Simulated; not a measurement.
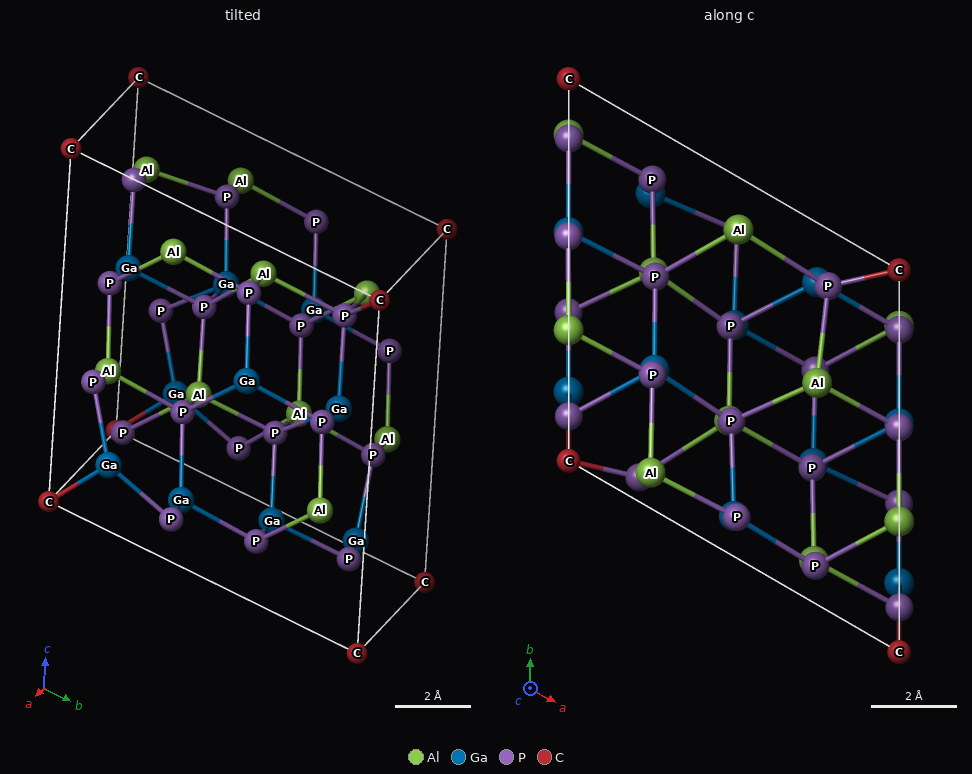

Shown here is a ball-and-stick view of the crystal, taken slightly off an axis and along the c axis. The outline marks the simulation cell.

- The structure is one of Al₈Ga₈P₁₆C.
- Counting shared atoms by their share gives 8 Al, 8 Ga, 16 P, 1 C, or 33 atoms.

The structure was taken from a structure listed in the Materials Project, repeated into a supercell with a point defect put in. The atoms were relaxed in a fixed cell with DFT PBE, scalar-relativistic, plane waves, PAW.

Run time: the PBE relaxation behind this (33 atoms in its input) took 3.2 min (wall time) on 4 threads of Intel Xeon Platinum 8488C (Sapphire Rapids), with a peak memory of 2.2 GiB. The host was shared, and the program was a development build.
